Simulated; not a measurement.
A series of calculations on CsI

**1. A change**

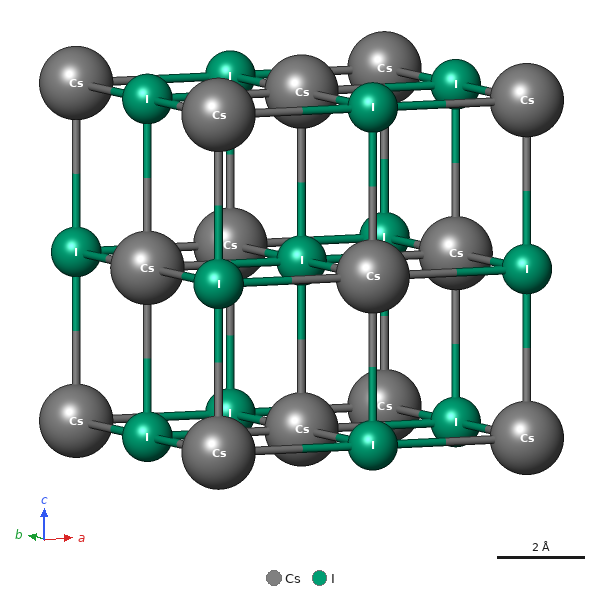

The starting point is a symmetric starting cell of CsI. A ball-and-stick model of the conventional cell (4 times the calculation's cell), seen from a free direction. Lengths and directions refer to the drawn axes.

Method: DFT PBEsol, scalar-relativistic, plane waves, PAW. Set-up: plane-wave cutoff 420 eV; k-point mesh 6 × 6 × 6; occupations gaussian; smearing width 0.02 eV; no spin polarisation.

Now this is done to it. The cell is strained by +2.1 % along b and −6.9 % across it (volume −11.4 %), the atoms keeping their fractional coordinates. No relaxation follows. The starting cell wasn't computed here and needn't be at equilibrium, so the pressure needn't be due to the change alone.

**Predict the response.**

The pressure is 1.0 GPa (not all of it need come from the change, since the unchanged cell can be under pressure at this level too). The principal stresses (compression positive) are −0.6 GPa along b and 1.8 GPa across it. All forces vanish by symmetry. Among the bonded contacts that change: Cs–I 3.905 → 3.637 to 3.988 Å. The space group (tolerance 0.01 Å) goes from Fm-3m (No. 225) to I4/mmm (No. 139).

Drawn alike, the variant:

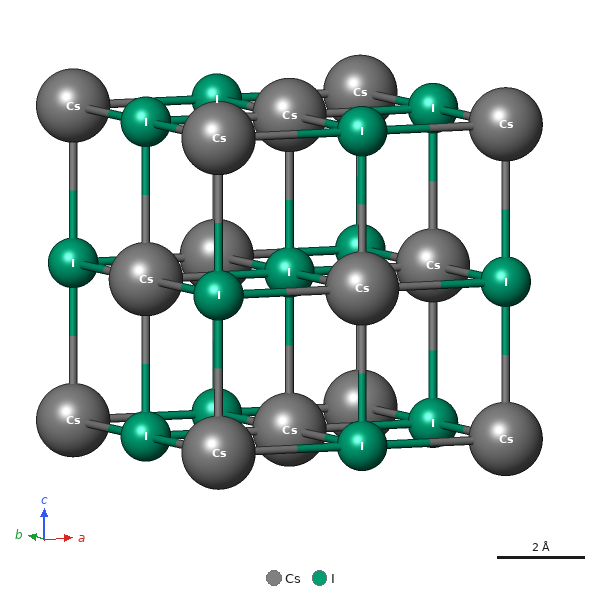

**2. A change**

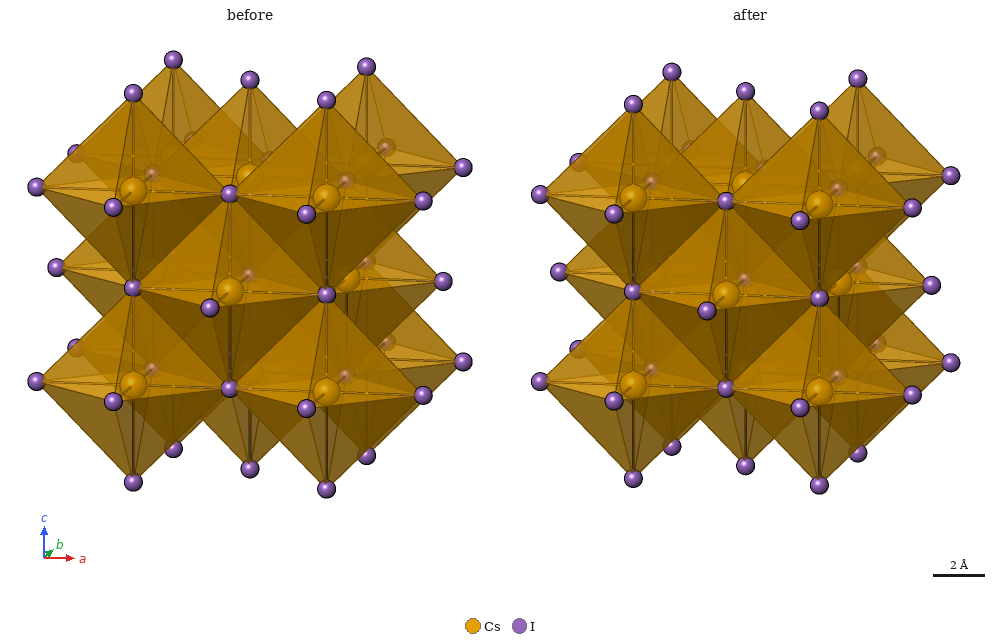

Left: a symmetric starting cell of CsI. Right: the same structure after one change, at the same scale. Style: polyhedral. Shown: the conventional cell (4 times the calculation's cell), slightly off an axis. Lengths and directions refer to the drawn axes.

Theory: DFT r2SCAN, scalar-relativistic, plane waves, PAW. (plane-wave cutoff 500 eV; k-point mesh 6 × 6 × 6; occupations gaussian; smearing width 0.02 eV; no spin polarisation)

Q: What was changed?

A: All lengths are scaled by −3.7 % (volume −10.8 %), the atoms keeping their fractional coordinates. No relaxation follows. The starting cell wasn't computed here and needn't be at equilibrium, so the pressure needn't be due to the change alone.

Q: What does the change do?

A: The pressure is 1.3 GPa (not all of it need come from the change, since the unchanged cell can be under pressure at this level too). All forces vanish by symmetry. Among the bonded contacts that change: Cs–I 3.905 → 3.759 Å. The space group stays Fm-3m (No. 225).

**3. Distortion**

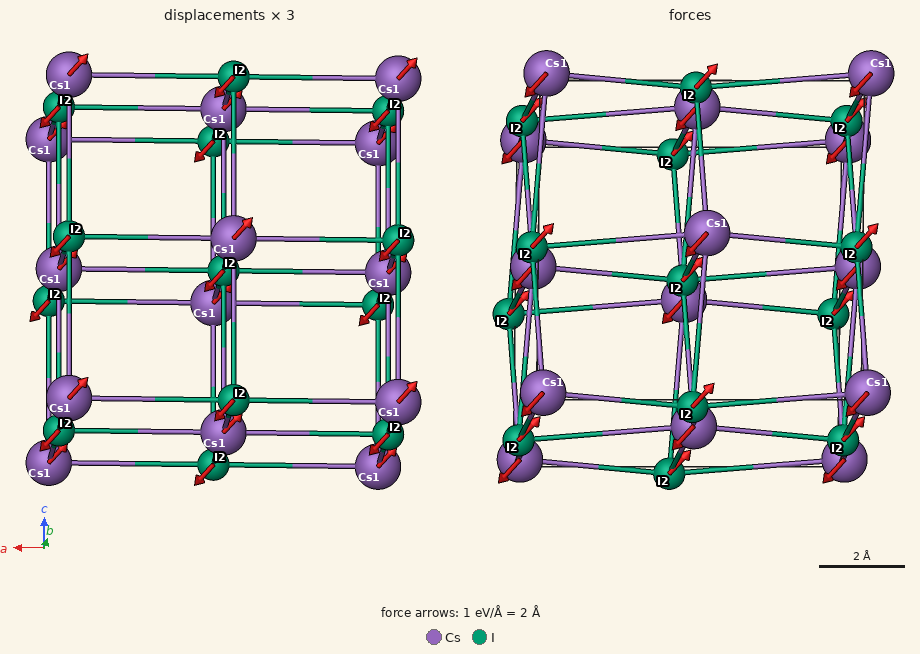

Left: a symmetric starting cell of CsI, with red arrows for the displacements applied to it (without the part that the change of the cell carries along). Right: the displaced structure with the computed forces. Besides, the cell is strained by +0.5 % along [1 −1 −1] and −2.5 % across it (volume −4.4 %). Style: ball-and-stick. Shown: the conventional cell (4 times the calculation's cell), from a free direction. Lengths and directions refer to the drawn axes.

Method: DFT PBEsol, scalar-relativistic, plane waves, PAW. (plane-wave cutoff 420 eV; k-point mesh 6 × 6 × 6; occupations gaussian; smearing width 0.02 eV; no spin polarisation)

**How do the forces relate to the distortion?**

Atoms are displaced by 0.25 Å relative to the cell: Cs1 0.25 Å along [−1 1 1], I2 0.25 Å along [1 −1 −1]. No relaxation follows. The starting cell wasn't computed here and needn't be at equilibrium, so the pressure needn't be due to the change alone. The pressure is 0.5 GPa (not all of it need come from the change, since the unchanged cell can be under pressure at this level too). The principal stresses (compression positive) are 0.0 GPa along [1 −1 −1] and 0.7 GPa across it. The largest forces, 0.43 eV/Å, act on Cs1 and I2; on I2 it points along [−1 1 1]. The forces point straight back along the displacements (cosine −1.00). Near-neighbour distances before and after: Cs–I 3.905 → 3.575 to 4.164 Å. The space group (tolerance 0.01 Å) goes from Fm-3m (No. 225) to R3m (No. 160).

Wall time of the runs with 2 atoms in the input: PBEsol single point (2 runs), 2.2 to 3.6 s each; r2SCAN single point, 3.4 s. They ran on one thread (processor not recorded). Launch command: `dft run input.yaml --threads 1 --pin off --max-ram 1331MiB --backend cpu --events-out ev --progress --plain --runs-dir out`. The times give a sense of scale, and aren't a controlled comparison. The program was a development build.
